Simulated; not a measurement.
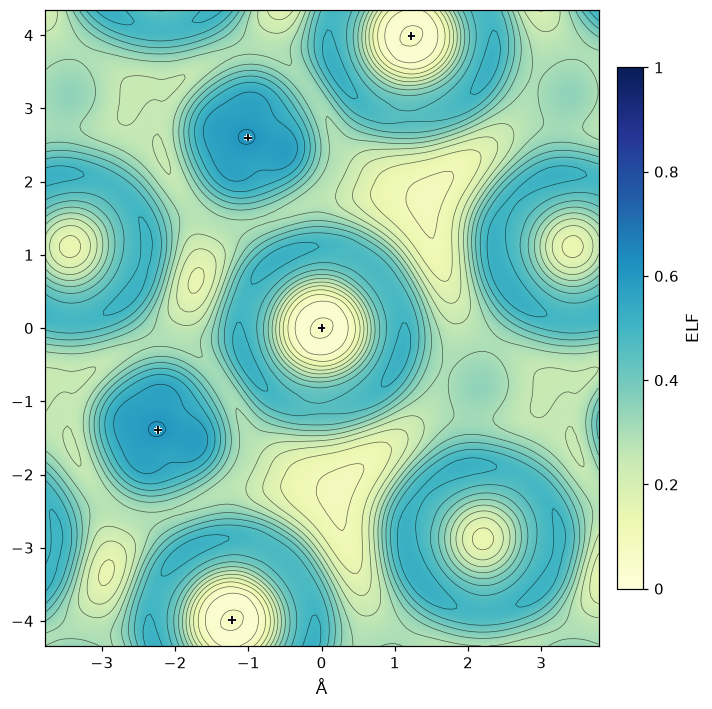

The electron localisation function on a plane through atoms (crosses mark nuclei in the plane).

Method: DFT LDA, scalar-relativistic, plane waves, PAW.

Candidates:
A. AlCu$_{3}$, a = 3.59 Å, b = 3.59 Å, c = 3.59 Å, α = 90.00°, β = 90.00°, γ = 90.00°. Space group P-4m2; a point of a scan over the structure, not its minimum; a structure from a database of computed crystals, not necessarily the ambient phase; changed on purpose from its base cell (mode 5 frozen in at -0.038 Å, equal normal strain along x, y and z +0.0000); computed without spin polarisation; PAW files of the earlier set (soft_1).
B. TePt, a = 4.10 Å, b = 7.27 Å, c = 5.50 Å, α = 90.00°, β = 90.00°, γ = 90.00°. Space group C222₁; a point of a scan over the structure, not its minimum; changed on purpose from its base cell (mode 4 frozen in at -0.165 Å, normal strain along x -0.0233); not relaxed (largest force 0.4 eV/Å); computed pressure about 4 GPa in this cell; PAW files of the earlier set (soft_1).

**Which system is this?**

Candidate B: TePt on the (111) plane of the conventional cell, which holds Te and Pt. Te–Pt (2.63 Å): the ELF is about 0.45 at the midpoint and 0.30 at its lowest between the atoms. Te–Pt (2.79 Å): the ELF is about 0.40 at the midpoint and 0.30 at its lowest between the atoms; no localised pair shows between them.

Of two timed runs behind this (LDA single point; inputs of 4 atoms), the shorter needed 37 s of wall time and the longer 42 s, on 2 threads of Arm Neoverse V1 or Arm Neoverse V2. Launch command: `dft run input.yaml --threads 2 --pin off --max-ram 4096MiB --backend cpu --events-out ev --progress --plain --runs-dir out`. The hosts were shared, so the times are rough. The program was a development build.
